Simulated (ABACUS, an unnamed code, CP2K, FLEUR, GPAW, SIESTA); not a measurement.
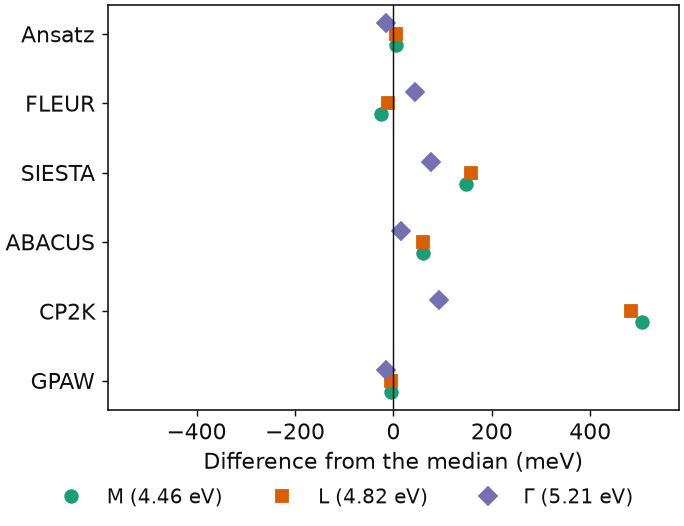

Lowest conduction level at each named k point, counted from the valence-band top at Γ, for C, space group P6_3/mmc, 8 atoms in the cell; a = 2.522 Å, c = 8.237 Å (hexagonal axes). Six programs ran PBE (no spin polarisation, no spin-orbit coupling) on the same cell and 12×12×4 k mesh. The plot shows each result less the median of the plane-wave and all-electron runs, which the legend gives.

What spread should one expect between these programs?

The plane-wave and all-electron programs (unnamed code, GPAW, FLEUR and ABACUS) agree within 87 meV at these points. CP2K departs by up to +505 meV (at M) and SIESTA departs by up to +157 meV (at L).

| program | kind | valence electrons | M (eV) | L (eV) | Γ (eV) |
| --- | --- | --- | --- | --- | --- |
| GPAW | plane waves | 32 | 4.459 | 4.818 | 5.189 |
| CP2K | local basis | 32 | 4.969 | 5.305 | 5.298 |
| ABACUS | plane waves | 32 | 4.525 | 4.882 | 5.220 |
| SIESTA | local basis | 32 | 4.611 | 4.980 | 5.281 |
| FLEUR | all-electron | – | 4.439 | 4.812 | 5.248 |
| unnamed code | plane waves | 32 | 4.469 | 4.827 | 5.190 |

Settings. GPAW PAW data sets (gpaw-data 1.2.1), 800 eV cutoff, Fermi-Dirac smearing of 0.05 eV (GPAW 26.7.0). POTENTIAL_UZH C GTH-PBE-q4; TZVP-MOLOPT-PBE-GTH basis, Gaussian smearing of 0.011 eV (CP2K). PseudoDojo NC SR 0.4.1 PBE standard, 1116 eV cutoff, Fermi-Dirac smearing of 0.05 eV (ABACUS 3.10.1). PseudoDojo 0.4 standard (PBE files), DZP (energy shift 0.003 Ry) basis, Fermi-Dirac smearing of 0.05 eV (SIESTA 5.4.2). all-electron, Fermi-Dirac smearing of 0.05 eV (FLEUR MaX-R8.1 (later development tree)). Unnamed-code PAW, 420 eV cutoff, Fermi-Dirac smearing of 0.05 eV (unnamed code).

LDA, GGA and most meta-GGA functionals understate gaps. This is a hexagonal form of diamond, not graphite. CP2K and SIESTA: the basis of atomic orbitals isn't converged, which shifts gaps and empty levels.

Wall-clock times with 8 atoms in the input: PBE single point in the unnamed code, 1.6 s on 4 threads. The hosts were shared with other jobs. The unnamed code was a development build.
